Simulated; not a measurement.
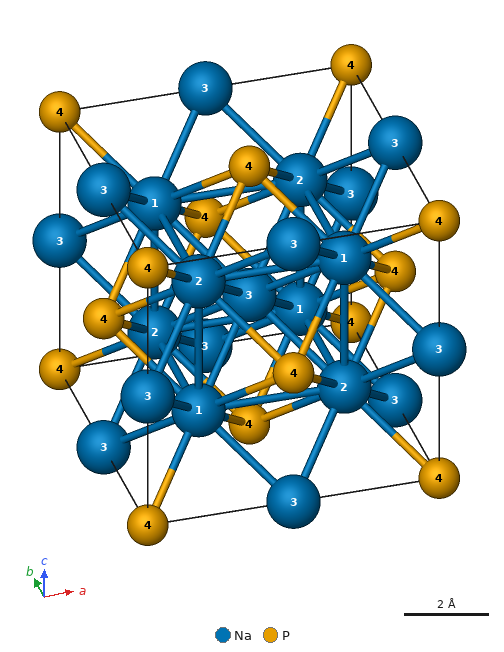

This is a symmetric starting cell of Na₃P (made from another compound by putting P in place of Bi). The picture is a ball-and-stick view of the conventional cell (4 times the calculation's cell), seen from a free direction. Lengths and directions refer to the drawn axes.

All numbers below come from DFT PBE, scalar-relativistic, plane waves, PAW. Settings: plane-wave cutoff 420 eV; k-point mesh 10 × 10 × 10; occupations gaussian; smearing width 0.1 eV; no spin polarisation.

Now this is done to it. All lengths are scaled by +2.5 % (volume +7.7 %), the atoms keeping their fractional coordinates. No relaxation follows. The starting cell wasn't computed here and needn't be at equilibrium, so pressure and forces aren't due to the change alone.

Q: What is the effect?

A: The pressure is −3.5 GPa (not all of it need come from the change, since the unchanged cell can be under pressure at this level too). All forces vanish by symmetry. Near-neighbour distances before and after: Na–Na 3.651 → 3.742 Å, Na–P 3.162 → 3.241 Å, Na–Na 3.162 → 3.241 Å. The space group stays Fm-3m (No. 225).

The changed structure in the same view:

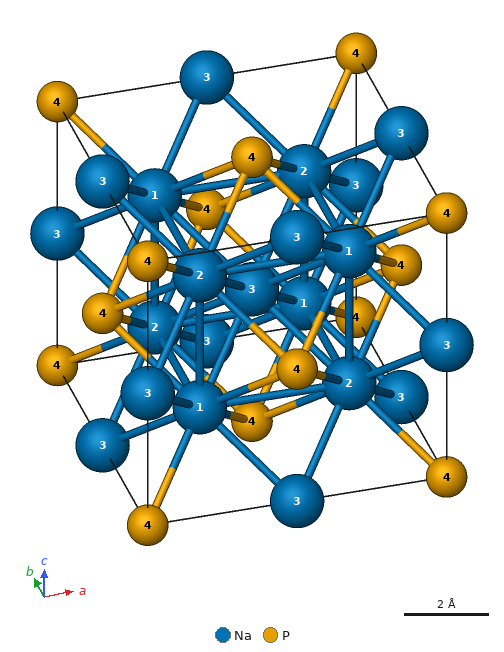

Timing: the PBE single point behind this (4 atoms in its input) needed 7.3 s of wall time on one thread (processor not recorded). Command: `dft run input.yaml --threads 1 --pin off --max-ram 1331MiB --backend cpu --events-out ev --progress --plain --runs-dir out`. The program was a development build.
